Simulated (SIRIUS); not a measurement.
**Te: 7 runs along one coordinate**

System: Te (R-3m, 1 atom in the cell).
Method: Kohn-Sham DFT of a periodic cell, PBE, dojo-sr-pbe-0.4.1-standard, no spin polarisation (SIRIUS 7.10.0).

The 7 runs differ only in the geometry, by an even scaling of the cell at fixed fractional positions. The structure derives from a Materials Project entry.

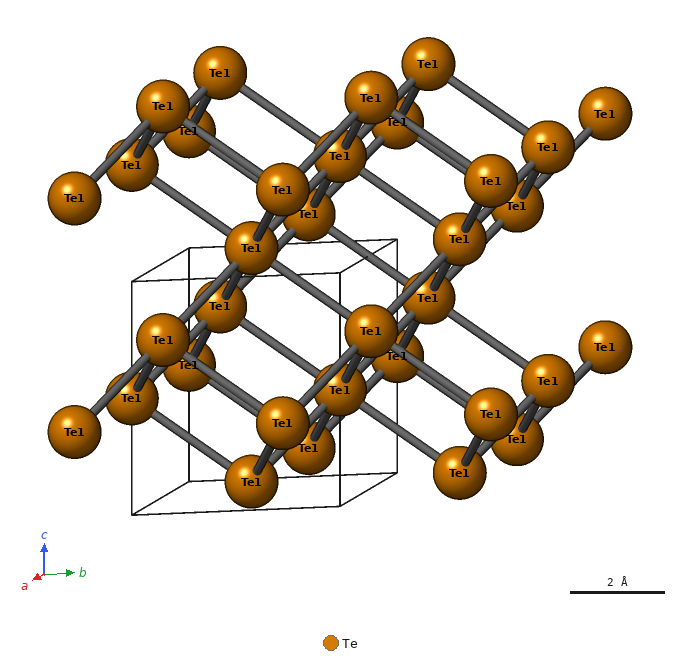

Figure 1. The structure of run 4 (ball-and-stick view of the cell 3 times as large as that of the calculation, set on its symmetry axes, repeated 2 × 2 × 2, seen slightly off an axis; atoms are numbered from 1 in the order of the input).

### Input of run 4
```
{
  "control": {
    "processing_unit": "cpu",
    "verbosity": 2,
    "num_bands_to_print": 15,
    "print_forces": true,
    "print_stress": true
  },
  "parameters": {
    "electronic_structure_method": "pseudopotential",
    "xc_functionals": ["XC_GGA_X_PBE", "XC_GGA_C_PBE"],
    "gk_cutoff": 9.0,
    "pw_cutoff": 18.0,
    "ngridk": [9, 9, 9],
    "shiftk": [0, 0, 0],
    "smearing": "fermi_dirac",
    "smearing_width": 0.0018374661,
    "num_bands": 15,
    "num_mag_dims": 0,
    "num_dft_iter": 100,
    "energy_tol": 1e-08,
    "density_tol": 1e-06
  },
  "iterative_solver": {
    "type": "davidson",
    "min_tolerance": 1e-10
  },
  "mixer": {
    "type": "anderson",
    "beta": 0.7,
    "max_history": 8
  },
  "settings": {
    "tol_ne": 1e-10
  },
  "unit_cell": {
    "lattice_vectors": [
      [4.357527677288, 2.515819777515, 3.195439389793],
      [-4.357527677288, 2.515819777515, 3.195439389793],
      [0.0, -5.03163955503, 3.195439389793]
    ],
    "atom_coordinate_units": "lattice",
    "atom_types": ["Te"],
    "atom_files": {
      "Te": "Te.json"
    },
    "atoms": {
      "Te": [
        [0.5, 0.5, 0.5]
      ]
    }
  }
}
```

Command:
```bash
upf_to_json Te.upf
OMP_NUM_THREADS=1 sirius.scf --input=sirius.json --output=out.json --task=0
```

Lattice vectors (Å) and fractional positions of run 4:
```
   2.305904    1.331314    1.690954
  -2.305904    1.331314    1.690954
   0.000000   -2.662629    1.690954
Te  0.500000  0.500000  0.500000
```

Run 5 differs from it as follows:
```diff
-      [4.357527677288, 2.515819777515, 3.195439389793],
-      [-4.357527677288, 2.515819777515, 3.195439389793],
-      [0.0, -5.03163955503, 3.195439389793]
+      [4.386386317429, 2.532481321169, 3.216601856863],
+      [-4.386386317429, 2.532481321169, 3.216601856863],
+      [0.0, -5.064962642337, 3.216601856863]
```

### Results, with one run withheld

```csv
run,volume per atom (Å³),"free energy per atom, from the lowest run given (meV)",pressure (GPa)
1,29.277,68.56,7.09
2,29.900,44.07,5.48
3,30.523,25.53,4.03
4,31.146,12.37,2.72
5,31.769,?,?
6,32.392,0.07,0.48
7,33.015,0.00,−0.47
```

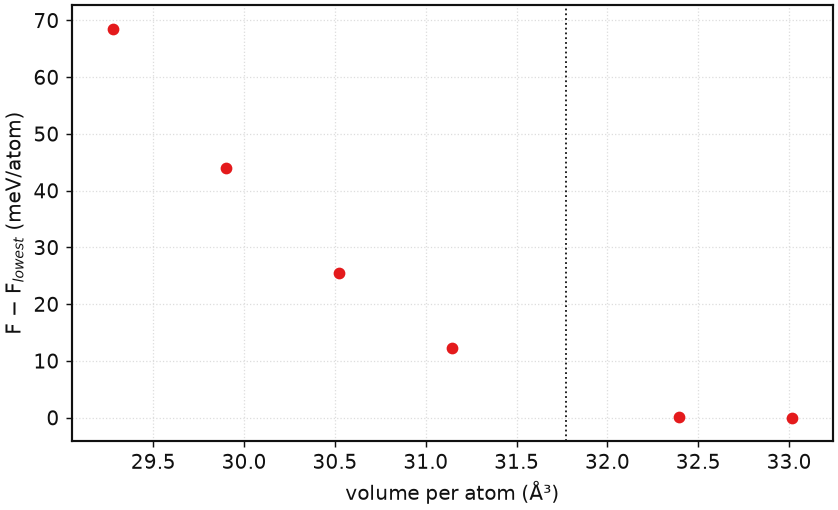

Figure 2. Free energy per atom of the runs given; the dotted line marks run 5.

Fit the runs given and predict run 5.

A cubic polynomial in V^(−2/3) (the Birch–Murnaghan form), fitted to the 6 runs given, misses them by at most 0.01 meV per atom. With x = V^(−2/3) − 0.10134 Å⁻², it reads F = 15.05 + 8707.8 x + 1.2346e+06 x² + 2.8513e+06 x³ (meV per atom). At run 5 it gives 4.04 meV per atom, and the run itself gives 4.05. The slope of the fit gives a pressure −dF/dV of 1.56 GPa there, and the run prints 1.54 GPa. The fit has its minimum at 32.711 Å³ per atom, where V d²F/dV² gives 50.1 GPa. Cell shape and fractional positions are held, so this is the stiffness under even scaling; the relaxed bulk modulus wasn't computed.

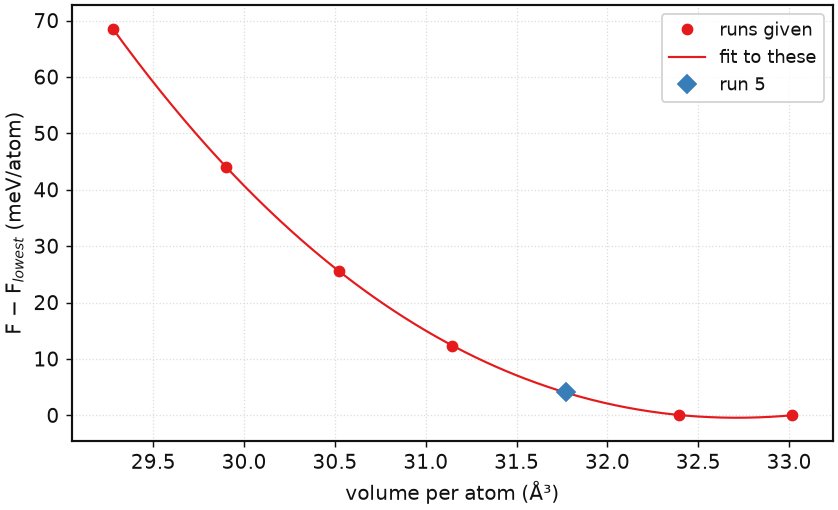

Figure 3. The fit and the withheld run.

### Some lines of the output (run 5)
```
[...]
[find] Efermi                         :       0.37218531
[find] Total energy                   :    -104.85663472 (Ha),    -209.71326945 (Ry)
[find] Free energy (E-TS)             :    -104.85683050 (Ha),    -209.71366100 (Ry)
[find] Efermi                         :       0.37222099
[find] Total energy                   :    -104.85663477 (Ha),    -209.71326953 (Ry)
[find] Free energy (E-TS)             :    -104.85683055 (Ha),    -209.71366110 (Ry)
[find] Efermi                         :       0.37224769
[find] Total energy                   :    -104.85663477 (Ha),    -209.71326955 (Ry)
[find] Free energy (E-TS)             :    -104.85683056 (Ha),    -209.71366111 (Ry)
[find] Efermi                         :       0.37224235
[find] Total energy                   :    -104.85663478 (Ha),    -209.71326955 (Ry)
[find] Efermi                         :       0.37224220
[find] Efermi                         :       0.37224202
[find] Efermi                         :       0.37224211
```

Cost: 7 timed runs behind this (PBE single point) took 42 to 57 s of wall time each (median 54 s), on one thread of Arm Neoverse V2. The hosts were shared, so the times are rough.
